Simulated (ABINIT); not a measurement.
**SrNbO3: optical-spectrum calculation (part 1 of 2)**

- system: SrNbO3 (5 atoms in the cell)
- method: Kohn-Sham DFT of a periodic cell, LDA, PseudoDojo NC SR LDA v0.4.1 standard, no spin polarisation (ABINIT 10.8.3)

The structure derives from a Materials Project entry.

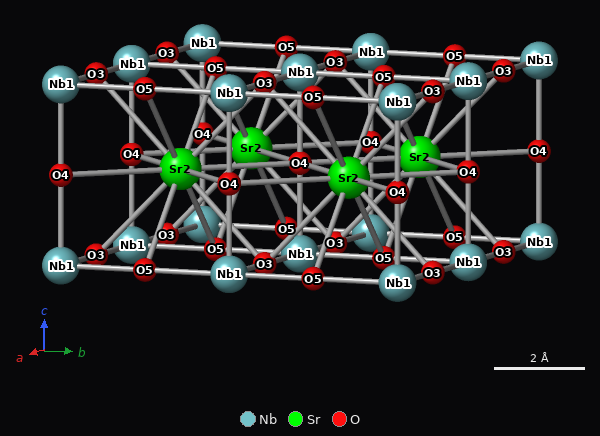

**Figure 1.** The structure as given in the input (ball-and-stick view of the cell of the calculation, repeated 2 × 2 × 1, seen slightly off an axis; atoms are numbered from 1 in the order of the input).

Summary

| quantity | value |
| --- | --- |
| outcome | converged |
| space group (tolerance 0.01 Å) | Pm-3m (221) |
| electrons treated | 41 |
| free energy | −3984.8717 eV |
| Fermi energy of the self-consistent step | 9.957 eV |
| pressure | −12.90 GPa |
| largest force (length of the vector) | under 0.001 eV/Å |
| hardware | 1 thread of Arm Neoverse V2, 24 GiB of memory available, shared host |

Points of doubt noted for this run: cutoff too low for stress; no intraband term. The cell holds an odd number of electrons but the run has no spin polarisation. The cell is under a tension of 12.9 GPa at this level, so it is not at its volume of zero pressure.

The input
```
ndtset 3

pp_dirpath "./"
pseudos "Nb.upf, Sr.upf, O.upf"

acell 7.6905990524 7.6905990524 7.6905990524
rprim
     1.0000000000     0.0000000000     0.0000000000
     0.0000000000     1.0000000000     0.0000000000
     0.0000000000     0.0000000000     1.0000000000
ntypat 3
znucl 41 38 8
natom 5
typat 1 2 3 3 3
xred
            0.0            0.0            0.0
            1/2            1/2            1/2
            1/2            0.0            0.0
            0.0            0.0            1/2
            0.0            1/2            0.0

ecut 35.0

ngkpt 8 8 8
nshiftk 1
shiftk 0.5 0.5 0.5
istwfk *1

ixc 7

occopt 3
tsmear 0.00183747

nstep 80

iomode 3
prteig 0
prtebands 0

nband1 25
tolvrs1 1.0e-12
prtden1 1
prtwf1 0
kptopt1 1

iscf2 -3
getden2 1
nband2 30
nbdbuf2 4
tolwfr2 1.0e-12
nstep2 120
prtden2 0
kptopt2 1

optdriver3 8
wfk_task3 "wfk_optics_fullbz"
getwfk3 2
nband3 26
kptopt3 1
prtevk3 1
inclvkb3 2
```

File optic.abi
```
&FILES
 ddkfile_1 = 'runo_DS3_1_EVK.nc',
 ddkfile_2 = 'runo_DS3_2_EVK.nc',
 ddkfile_3 = 'runo_DS3_3_EVK.nc',
 wfkfile = 'runo_DS3_WFK.nc'
/
&PARAMETERS
 broadening = 0.003675,
 domega = 0.002,
 maxomega = 0.8,
 scissor = 0.000000,
 tolerance = 0.002
/
&COMPUTATIONS
 num_lin_comp = 1,
 lin_comp = 11,
 num_nonlin_comp = 0
/
```

Run as:
```bash
abinit run.abi > log 2>&1
optic optic.abi > optic.log 2>&1
```

Log
```
.Version 10.8.3 of ABINIT
 DATASET    1 : space group Pm -3 m (#221); Bravais cP (primitive cubic)
================================================================================
 Values of the parameters that define the memory need for DATASET  1.
     intxc =       0    ionmov =       0      iscf =       7    lmnmax =       6
     lnmax =       6     mgfft =      45  mpssoang =       3    mqgrid =    3001
     natom =       5  nloc_mem =       1    nspden =       1   nspinor =       1
    nsppol =       1      nsym =      48    n1xccc =    2501    ntypat =       3
    occopt =       3   xclevel =       1
       mpw =        4533          nfft =       91125          nkpt =          20
================================================================================
================================================================================

 DATASET    2 : space group Pm -3 m (#221); Bravais cP (primitive cubic)
================================================================================
 Values of the parameters that define the memory need for DATASET  2.
     intxc =       0    ionmov =       0      iscf =      -3    lmnmax =       6
     lnmax =       6     mgfft =      45  mpssoang =       3    mqgrid =    3001
     natom =       5  nloc_mem =       1    nspden =       1   nspinor =       1
    nsppol =       1      nsym =      48    n1xccc =    2501    ntypat =       3
    occopt =       3   xclevel =       1
       mpw =        4533          nfft =       91125          nkpt =          20
================================================================================
================================================================================

 DATASET    3 : space group Pm -3 m (#221); Bravais cP (primitive cubic)
================================================================================
 Values of the parameters that define the memory need for DATASET  3.
     intxc =       0    ionmov =       0      iscf =       7    lmnmax =       6
     lnmax =       6     mgfft =      45  mpssoang =       3    mqgrid =    3001
     natom =       5  nloc_mem =       1    nspden =       1   nspinor =       1
    nsppol =       1      nsym =      48    n1xccc =    2501    ntypat =       3
    occopt =       3   xclevel =       1
       mpw =        4533          nfft =       91125          nkpt =          20
================================================================================
================================================================================

--------------------------------------------------------------------------------
------------- Echo of variables that govern the present computation ------------
--------------------------------------------------------------------------------
 -outvars: echo values of preprocessed input variables --------
            acell      7.6905990524E+00  7.6905990524E+00  7.6905990524E+00 Bohr
              amu      9.29063800E+01  8.76200000E+01  1.59994000E+01
             ecut      3.50000000E+01 Hartree
           getden1          0
           getden2          1
           getden3          0
           getwfk1          0
           getwfk2          0
           getwfk3          2
             iscf1          7
             iscf2         -3
             iscf3          7
              ixc           7
           jdtset        1    2    3
         kptrlatt        8    0    0      0    8    0      0    0    8
          kptrlen      6.15247924E+01
            natom           5
            nband1         25
            nband2         30
            nband3         26
           nbdbuf1          0
           nbdbuf2          4
           nbdbuf3          0
           ndtset           3
            ngfft          45      45      45
             nkpt          20
            nstep1         80
            nstep2        120
            nstep3         80
             nsym          48
           ntypat           3
           occopt           3
        optdriver1          0
        optdriver2          0
        optdriver3          8
           prtden1          1
           prtden2          0
           prtden3          1
        prtebands           0
           prteig           0
           prtevk1          0
           prtevk2          0
           prtevk3          1
            prtwf1          0
            prtwf2          1
            prtwf3          1
           shiftk      5.00000000E-01  5.00000000E-01  5.00000000E-01
          spgroup         221
           tolvrs1     1.00000000E-12
           tolvrs2     0.00000000E+00
           tolvrs3     0.00000000E+00
           tolwfr1     0.00000000E+00
           tolwfr2     1.00000000E-12
           tolwfr3     0.00000000E+00
           tsmear      1.83747000E-03 Hartree
            typat      1  2  3  3  3
         wfk_task1          0
         wfk_task2          0
         wfk_task3          7
           xangst      0.0000000000E+00  0.0000000000E+00  0.0000000000E+00
                       2.0348448770E+00  2.0348448770E+00  2.0348448770E+00
                       2.0348448770E+00  0.0000000000E+00  0.0000000000E+00
                       0.0000000000E+00  0.0000000000E+00  2.0348448770E+00
                       0.0000000000E+00  2.0348448770E+00  0.0000000000E+00
            xcart      0.0000000000E+00  0.0000000000E+00  0.0000000000E+00
                       3.8452995262E+00  3.8452995262E+00  3.8452995262E+00
                       3.8452995262E+00  0.0000000000E+00  0.0000000000E+00
                       0.0000000000E+00  0.0000000000E+00  3.8452995262E+00
                       0.0000000000E+00  3.8452995262E+00  0.0000000000E+00
             xred      0.0000000000E+00  0.0000000000E+00  0.0000000000E+00
                       5.0000000000E-01  5.0000000000E-01  5.0000000000E-01
                       5.0000000000E-01  0.0000000000E+00  0.0000000000E+00
                       0.0000000000E+00  0.0000000000E+00  5.0000000000E-01
                       0.0000000000E+00  5.0000000000E-01  0.0000000000E+00
            znucl       41.00000   38.00000    8.00000

================================================================================

 chkinp: Checking input parameters for consistency, jdtset=   1.

 chkinp: Checking input parameters for consistency, jdtset=   2.

 chkinp: Checking input parameters for consistency, jdtset=   3.

================================================================================
== DATASET  1 ==================================================================

--- !DatasetInfo
iteration_state: {dtset: 1, }
dimensions: {natom: 5, nkpt: 20, mband: 25, nsppol: 1, nspinor: 1, nspden: 1, mpw: 4533, }
cutoff_energies: {ecut:  35.0, pawecutdg:  -1.0, }
electrons: {nelect:   4.10000000E+01, charge:   0.00000000E+00, occopt:   3.00000000E+00, tsmear:   1.83747000E-03, }
meta: {optdriver: 0, ionmov: 0, optcell: 0, iscf: 7, paral_kgb: 0, }
...

 Exchange-correlation functional for the present dataset will be:
  LDA: Perdew-Wang 92 LSD fit to Ceperley-Alder data - ixc=7
  J.P.Perdew and Y.Wang, PRB 45, 13244 (1992)

 Real(R)+Recip(G) space primitive vectors, cartesian coordinates (Bohr,Bohr^-1):
 R(1)=  7.6905991  0.0000000  0.0000000  G(1)=  0.1300289  0.0000000  0.0000000
 R(2)=  0.0000000  7.6905991  0.0000000  G(2)=  0.0000000  0.1300289  0.0000000
 R(3)=  0.0000000  0.0000000  7.6905991  G(3)=  0.0000000  0.0000000  0.1300289
 Unit cell volume ucvol=  4.5486289E+02 bohr^3
 Angles (23,13,12)=  9.00000000E+01  9.00000000E+01  9.00000000E+01 degrees

 getcut: wavevector=  0.0000  0.0000  0.0000  ngfft=  45  45  45
         ecut(hartree)=     35.000   => boxcut(ratio)=   2.14829

--- Pseudopotential description ------------------------------------------------
- pspini: atom type   1  psp file is ./Nb.upf
  41.00000  13.00000  180309                  znucl, zion, pspdat
12 -1012 2 -1 1640                            pspcod,pspxc,lmax,lloc,mmax
     nproj     2     2     2

- pspini: atom type   2  psp file is ./Sr.upf
  38.00000  10.00000  180309                  znucl, zion, pspdat
12 -1012 2 -1 1812                            pspcod,pspxc,lmax,lloc,mmax
     nproj     2     2     2

- pspini: atom type   3  psp file is ./O.upf
   8.00000   6.00000  201201                  znucl, zion, pspdat
12 -1012 2 -1 926                             pspcod,pspxc,lmax,lloc,mmax
     nproj     2     2     1

   1.91325532E+03                                ecore*ucvol(ha*bohr**3)
--------------------------------------------------------------------------------

================================================================================

--- !BeginCycle
iteration_state: {dtset: 1, }
solver: {iscf: 7, nstep: 80, nline: 4, wfoptalg: 0, }
tolerances: {tolvrs: 1.00E-12, }
...

     iter   Etot(hartree)      deltaE(h)  residm     vres2
 ETOT  1  -145.87475293743    -1.459E+02 1.211E-01 1.756E+03
 ETOT  2  -144.84134591503     1.033E+00 3.698E-02 4.880E+03
 ETOT  3  -146.41073981339    -1.569E+00 1.330E-02 9.988E+01
 ETOT  4  -146.44080647588    -3.007E-02 4.101E-03 4.601E+00
 ETOT  5  -146.43651769107     4.289E-03 1.346E-03 1.821E+01
 ETOT  6  -146.44119555665    -4.678E-03 6.525E-04 1.005E+00
 ETOT  7  -146.44133204012    -1.365E-04 7.729E-04 1.610E-03
 ETOT  8  -146.44133247796    -4.378E-07 6.316E-04 2.564E-04
 ETOT  9  -146.44133255194    -7.398E-08 8.945E-04 5.324E-05
 ETOT 10  -146.44133256557    -1.362E-08 5.703E-04 4.103E-08
 ETOT 11  -146.44133256564    -7.427E-11 8.539E-04 6.216E-08
 ETOT 12  -146.44133256566    -2.015E-11 3.620E-04 1.250E-10
 ETOT 13  -146.44133256566     1.876E-12 5.470E-04 2.775E-11
 ETOT 14  -146.44133256566     1.819E-12 1.839E-04 2.079E-12
 ETOT 15  -146.44133256565     3.553E-12 2.522E-04 3.621E-14

 At SCF step   15       vres2   =  3.62E-14 < tolvrs=  1.00E-12 =>converged.

 Cartesian components of stress tensor (hartree/bohr^3)
  sigma(1 1)=  4.38545590E-04  sigma(3 2)=  0.00000000E+00
  sigma(2 2)=  4.38545590E-04  sigma(3 1)=  0.00000000E+00
  sigma(3 3)=  4.38545590E-04  sigma(2 1)=  0.00000000E+00
```
